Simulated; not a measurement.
## Electronic structure of ZnO in real space

```
Zn O
1.0
     0.07296    0.00000    3.24250
     0.00000   -5.51349    0.00000
     5.44053    0.00000   -3.11845
Zn O
4 4
Direct
  0.68208 0.81792 0.18208
  0.31792 0.18208 0.81792
  0.68208 0.68208 0.68208
  0.31792 0.31792 0.31792
  0.31797 0.81797 0.81797
  0.68203 0.18203 0.18203
  0.68203 0.31797 0.68203
  0.31797 0.68203 0.31797
```

Space group P2₁/c; a structure from a database of computed crystals, not necessarily the ambient phase; changed on purpose from its base cell (strain +0.0450 x Voigt [0, 0, 0, 0, 1, 0], atoms carried along); not relaxed (largest force 0.4 eV/Å).

The calculation used DFT PBEsol, scalar-relativistic, plane waves, PAW.

Core electrons are frozen (PAW), and the valence fields are smoothed inside the atomic spheres.

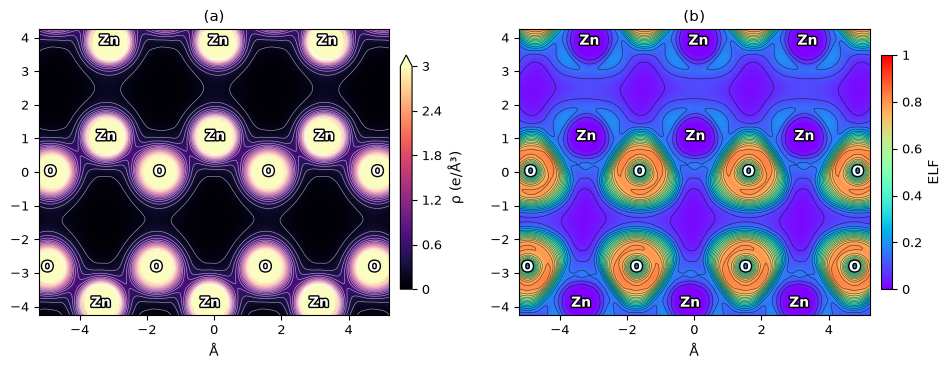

Figure 1. (a) valence charge density (pseudo); (b) ELF on the (011̄) plane of the conventional cell.

What does the map show?

- Atoms in the plane: Zn and O.
- Zn–O (1.91 Å): ρ is about 0.7 e/Å³ halfway; the ELF peaks at about 0.85 in the valence shell of O, 0.6 Å from its nucleus, and is about 0.30 at the midpoint; no localised pair shows between them.
- Zn–O (1.97 Å): ρ is about 0.61 e/Å³ halfway; the ELF peaks at about 0.85 in the valence shell of O, 0.6 Å from its nucleus, and is about 0.25 at the midpoint (no localised pair shows between them).
- Between the atoms the lowest density in this plane is 0.02 e/Å³.

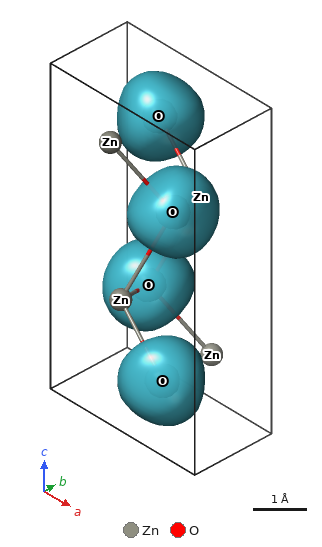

Figure 2. Isosurface of the electron localisation function at 0.65 (cyan), seen slightly off an axis. Core shells and regions of very low density are left out. Sticks mark near contacts.

What do the ELF domains correspond to?

The ELF exceeds this value in four regions wrapped around O (the valence shell of each), counted in one cell of 8 atoms. Any copies at cell faces, edges or corners count once.

Does the calculation give a band gap?

It is gapped, with a Kohn–Sham gap of 0.69 eV on the k-point mesh (the band edges may lie off the mesh, which would make the gap smaller).

Cost: the PBEsol single point behind this (8 atoms in its input) took 18 s of wall time on 2 threads of Intel Xeon at 2.7 GHz, with a peak memory of 0.62 GiB. The command was `dft run input.yaml --threads 2 --pin off --max-ram 5120MiB --backend cpu --events-out ev --progress --plain --runs-dir out`. The host was shared with other jobs. The program was a development build.
